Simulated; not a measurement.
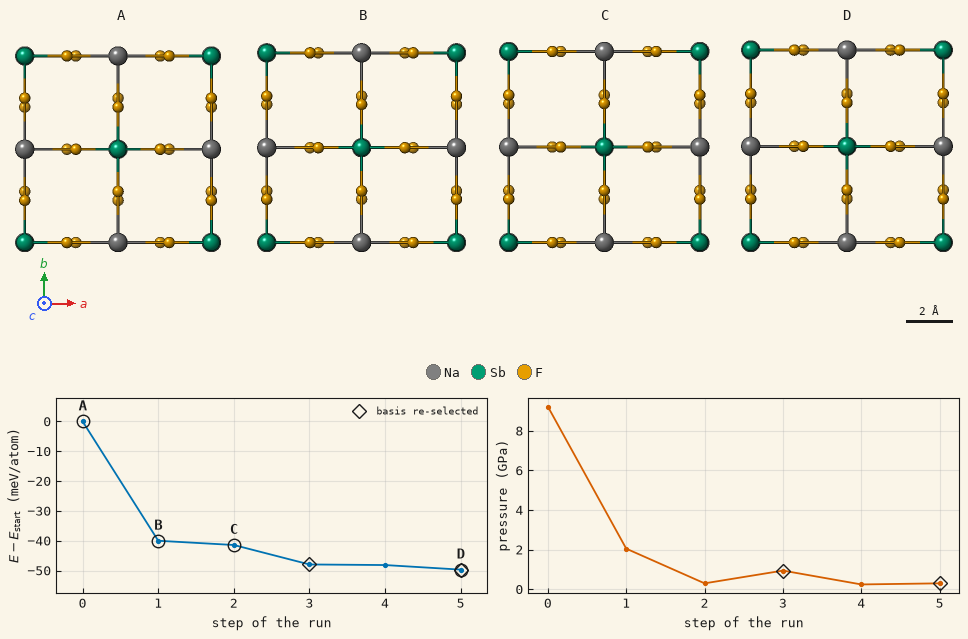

Frames of a relaxation of crystalline NaSbF6 (set up in Fm-3m) (coarse preliminary run), marked on the history of the run. A ball-and-stick model of the conventional cell (4 times the calculation's cell), seen along the c axis. Lengths and directions refer to the drawn axes.

Level of theory: DFT PBE, scalar-relativistic, plane waves, PAW. (plane-wave cutoff 420 eV; k-point mesh 4 × 4 × 4; occupations gaussian; smearing width 0.1 eV; no spin polarisation; cell and atoms relaxed; force threshold 0.05 eV/Å; at most 80 steps)

Describe the path.

The largest moves relative to the cell, 0.006 Å, are those of F atoms. Na and Sb stay in place. The volume changes by +9.8 %, with a = b = c 8.198 → 8.457 Å (+3.2 %). Some distances before and after: F–Sb 1.853 → 1.918 Å, F–Na 2.246 → 2.311 Å. The space group stays Fm-3m (No. 225). Over 3 accepted moves (5 points after the start) the energy falls by 49.7 meV per atom. The largest force component goes from 1.7 to 0.028 eV/Å. Pressure: 9.22 GPa at the start and 0.30 GPa at the end. At 2 points the geometry stayed and the basis and grid were re-selected for the new cell (energy shift of 6.5 meV per atom at most each time). The run took roughly 15 core-seconds on a shared host. Energy changes below include the shifts from bases selected anew. From step 0 to 1: F atoms move most (0.02 Å), volume +5.1 %, energy −40.0 meV per atom. From step 1 to 2: volume +2.2 %, energy −1.4 meV per atom. From step 2 to 5: volume +2.3 %, energy −8.3 meV per atom.

| step | E − E(0), meV/atom | largest force component, eV/Å | pressure, GPa | volume, Å³/atom | note |
| --- | --- | --- | --- | --- | --- |
| 0 | 0.00 | 1.7113 | 9.22 | 17.218 |  |
| 1 | -40.01 | 0.2687 | 2.05 | 18.095 |  |
| 2 | -41.43 | 0.0010 | 0.30 | 18.486 |  |
| 3 | -47.96 | 0.0001 | 0.94 | 18.486 | same geometry, new basis |
| 4 | -48.15 | 0.0281 | 0.24 | 18.902 |  |
| 5 | -49.69 | 0.0283 | 0.30 | 18.902 | same geometry, new basis |
